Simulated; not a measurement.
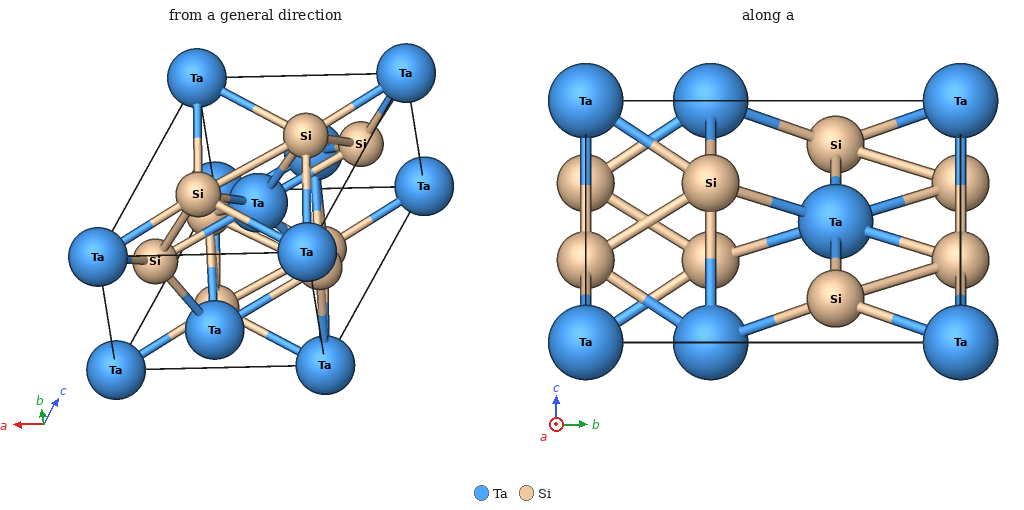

An orthographic ball-and-stick view of the structure, from a general direction and along the a axis. The conventional unit cell is outlined; an atom on or near a face, edge or corner is repeated at each equivalent position.

The cell is given by a = 4.64 Å, b = 6.56 Å, c = 4.76 Å, α = 90.00°, β = 117.40°, γ = 90.00°.

Pairs joined by sticks: Si–Si up to 2.88 Å, Si–Ta up to 3.25 Å (cut-off distances).

Question: Determine the stoichiometry.

Answer: TaSi2. The cell holds 3 Ta, 6 Si, counting shared atoms by their share.

Question: Which space group does it belong to?

Answer: P2 (No. 3).

Provenance: a structure as deposited in the Crystallography Open Database. The cell was then strained or its atoms displaced on purpose. The program was used for an electronic-structure calculation on it.

Timing: the PBEsol single point behind this (9 atoms in its input) took 67 s of wall time on 2 threads of Arm Neoverse V2, with a peak memory of 1.2 GiB. The host was shared, and the program was a development build.
